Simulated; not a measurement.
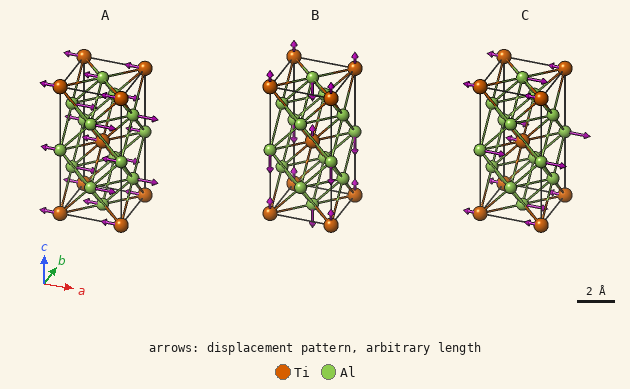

Three optical modes of solid TiAl3 relaxed at 35 GPa at the zone centre, in no order (one member of each degenerate set). The purple arrows give the relative displacements of the atoms. A ball-and-stick model of the conventional cell (2 times the calculation's cell), seen from a free direction. Lengths and directions refer to the drawn axes.

Level of theory: DFT PBEsol, scalar-relativistic, plane waves, PAW. Settings: plane-wave cutoff 420 eV; k-point mesh 16 × 16 × 16; occupations fermi dirac; smearing width 0.15 eV; target pressure 35 GPa; no spin polarisation.

The frequencies depend somewhat on the k-mesh and the smearing.

**Rank the modes by frequency, softest first.**

B (274 cm⁻¹), A (311 cm⁻¹), C (459 cm⁻¹). B, A₂u: The Al (4d) atoms hardly move; the Al (2b) sublattice moves against the Ti sublattice, along c; the kinetic energy is shared as Al 61 %, Ti 39 %. A, E_u: The Al (4d) sublattice moves against the Ti and Al (2b) sublattices, along a; the kinetic energy is shared as Al 73 %, Ti 27 %. C, E_u: The Al (4d) atoms stay at rest; the Al (2b) sublattice moves against the Ti sublattice, along a; the kinetic energy is shared as Al 64 %, Ti 36 %. The crystal is metallic in this run.

Time and hardware: the PBEsol phonon run behind this needed 3.3 min of wall time on one thread of Intel Xeon Platinum 8488C (Sapphire Rapids), with a peak memory of 1.9 GiB. Command: `dft run input.yaml --threads 1 --pin off --max-ram 3072MiB --backend cpu --events-out ev --progress --plain --runs-dir out`. The host was shared with other jobs. The program was a development build.
